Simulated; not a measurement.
System: IrPt, space group R-3m (No. 166), 2 atoms in the primitive cell.

```xyz
2
Lattice="1.3924 0.8039 4.4997 -1.3924 0.8039 4.4997 0.0000 -1.6078 4.4997" Properties=species:S:1:pos:R:3 pbc="T T T"
Pt    0.0000    0.0000    6.7495
Ir    0.0000    0.0000    0.0000
```

Level of theory: LDA, built-in PAW, no spin polarisation, no spin-orbit coupling, 6×6×6 k mesh, 420 eV cutoff, Fermi-Dirac smearing of 0.05 eV.

Predict the main features of the band structure. The path is Γ–L–B1|B–Z–Γ–X|Q–F–P1–Z|L–P.

A metal: bands cross the Fermi level along this path. Bands cross the Fermi level on every line of the path. At L the nearest levels lie 0.12 eV below and 1.17 eV above the Fermi level.

The k mesh is coarse (spacing up to 0.44 Å⁻¹), so the values aren't converged. Spin-orbit coupling is left out, which matters for Pt and Ir. The PAW data sets were made with another functional. The cell is at −17 GPa in this functional. The cell comes from a database of computed structures, and whether it is the stable form of this composition wasn't checked. In reduced coordinates of the cell that was run, L is (0.5, 0, 0), B1 is (0.5, 0.188, −0.188), B is (0.812, 0.5, 0.188), Z is (0.5, 0.5, 0.5), X is (0.344, 0, −0.344), Q is (0.656, 0.344, 0), F is (0.5, 0.5, 0), P1 is (0.656, 0.656, 0.188) and P is (0.812, 0.344, 0.344).

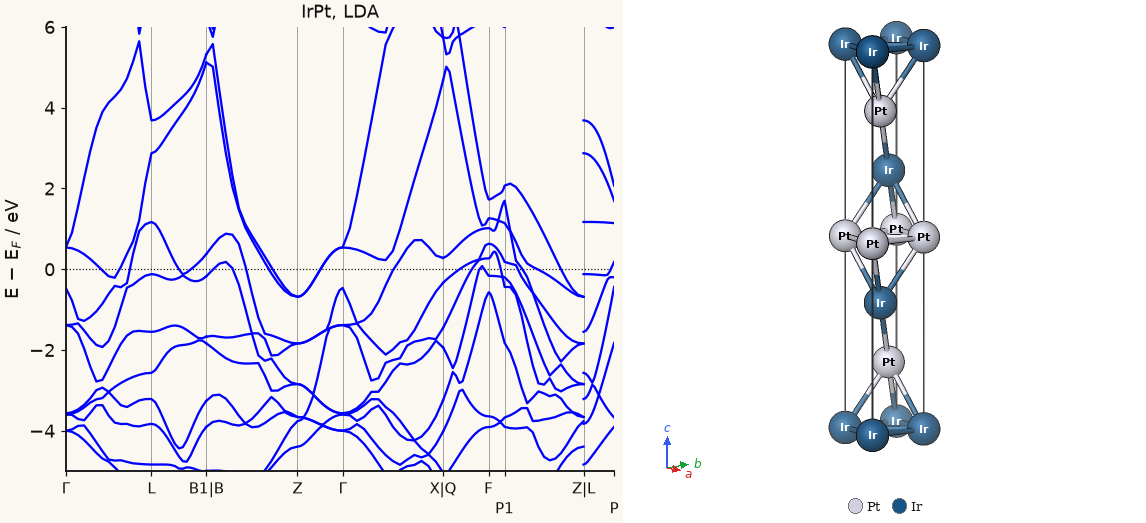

Band structure, beside the structure. Energies are counted from the Fermi level.

Run time: the LDA band structure behind this (2 atoms in its input) needed 4.6 s of wall time on 2 threads of Intel Xeon at 2.5 GHz (Skylake/Cascade Lake), with a peak memory of 0.34 GiB. Launch command: `dft run input.yaml --threads 2 --pin off --max-ram 5632MiB --backend cpu --events-out ev --progress --plain --runs-dir out`. The host was shared, so the time is rough. The program was a development build.
